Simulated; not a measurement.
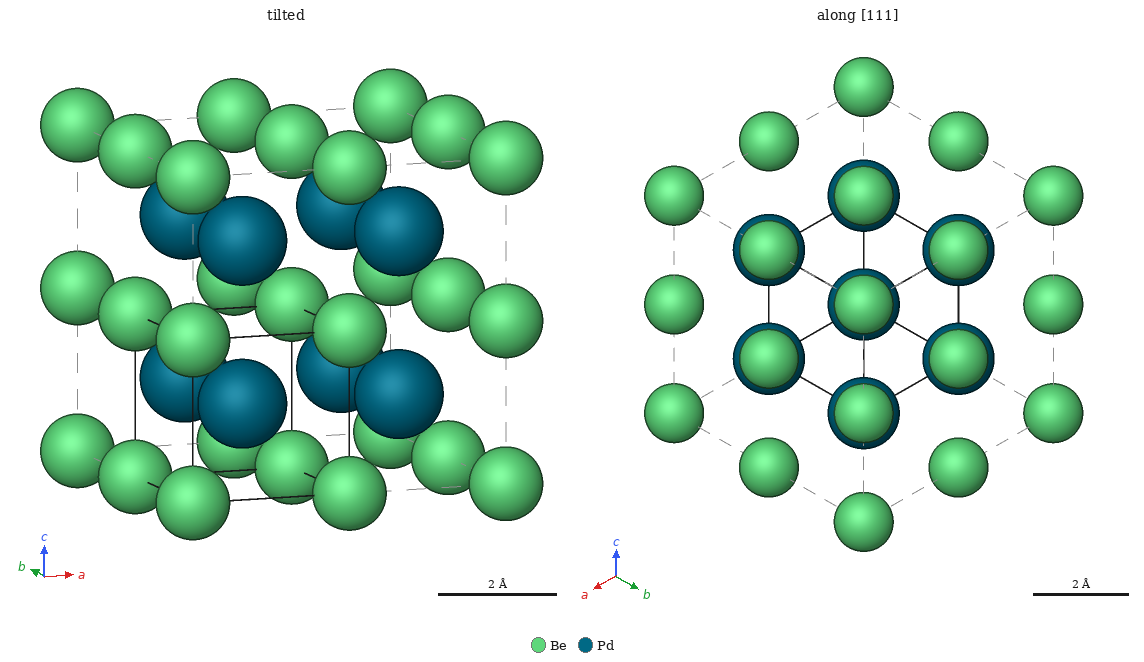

Shown here is a spheres-only view of the crystal, taken slightly off an axis and along [111]. One unit cell is drawn solid; the view covers 2×2×2 cells. Cell: a = 2.841 Å, b = 2.841 Å, c = 2.813 Å, α = 90.00°, β = 90.00°, γ = 90.00°.

The solid is BePd. Strictly the space group is P4/mmm (No. 123, within 0.01 Å). It is a distorted form of a primitive cubic structure, space group Pm-3m (No. 221) within 0.25 Å: caesium chloride (CsCl, B2) type. Cell content 1 Be, 1 Pd; Z = 1. Each Be atom has eight Pd in a cubic arrangement at about 2.5 Å around it. The Pd atoms are each bonded to eight Be in a cubic arrangement at about 2.5 Å. Some metal-metal contacts may not be counted.

The cell started as a structure as deposited in the Crystallography Open Database. The cell was then strained or its atoms displaced on purpose. It was the input of a calculation with the program.

Time and hardware: the run behind this (2 atoms in its input) took 7.8 s of wall time on one thread (processor not recorded). The program was a development build.
